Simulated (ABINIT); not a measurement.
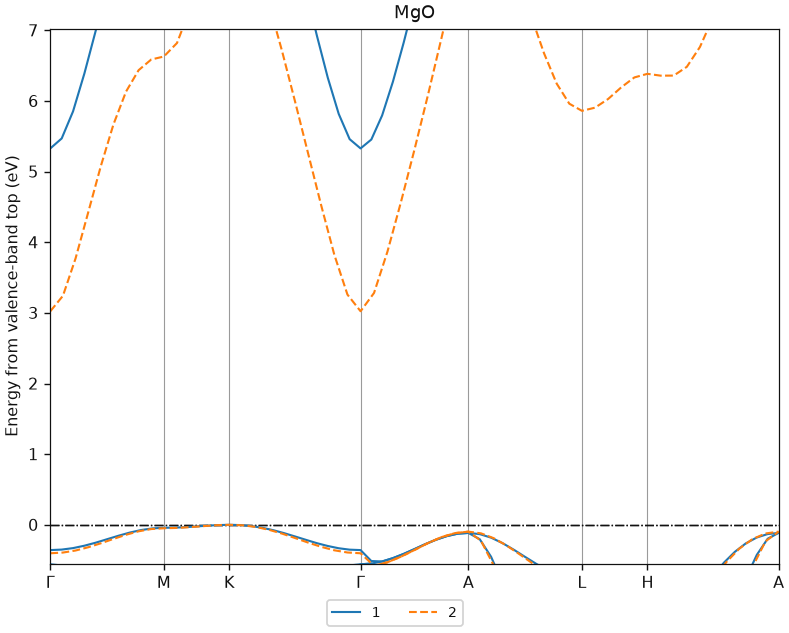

Band structures of MgO, space group P-6m2 (No. 187), 2 atoms in the cell (a = 2.938 Å, c = 2.680 Å (hexagonal axes)), by two methods on the same cell. Each is counted from its own valence-band top.

Which curve is which? The methods: PBE, TB-mBJ.

Answer. 1 is TB-mBJ; 2 is PBE. TB-mBJ gives a gap of 5.33 eV along the path and PBE gives a gap of 3.02 eV along the path.

Settings. TB-mBJ: JTH PAW LDA v2.0, no spin polarisation, no spin-orbit coupling, 10×10×10 k mesh, 762 eV cutoff, Fermi-Dirac smearing of 0.05 eV (ABINIT). PBE: PseudoDojo NC SR PBE v0.5 stringent, no spin polarisation, no spin-orbit coupling, 10×10×10 k mesh, 1252 eV cutoff, Fermi-Dirac smearing of 0.05 eV (ABINIT).

Bands are joined in order of energy. The usual form of MgO is rocksalt. LDA, GGA and most meta-GGA functionals understate gaps. TB-mBJ: the constant c of TB-mBJ comes from the pseudo density here, which moves gaps by up to 0.3 eV between sets of potentials. TB-mBJ: the PAW data sets were made with another functional.

Wall time of the runs with 2 atoms in the input: PBE band structure, 76 s on one thread of Arm Neoverse V1; TB-mBJ band structure, 5.2 min on one thread of Arm Neoverse V2. Launch command: `abinit run.abi > log 2>&1`. This isn't a like-for-like benchmark. The hosts were shared, so the times are rough.
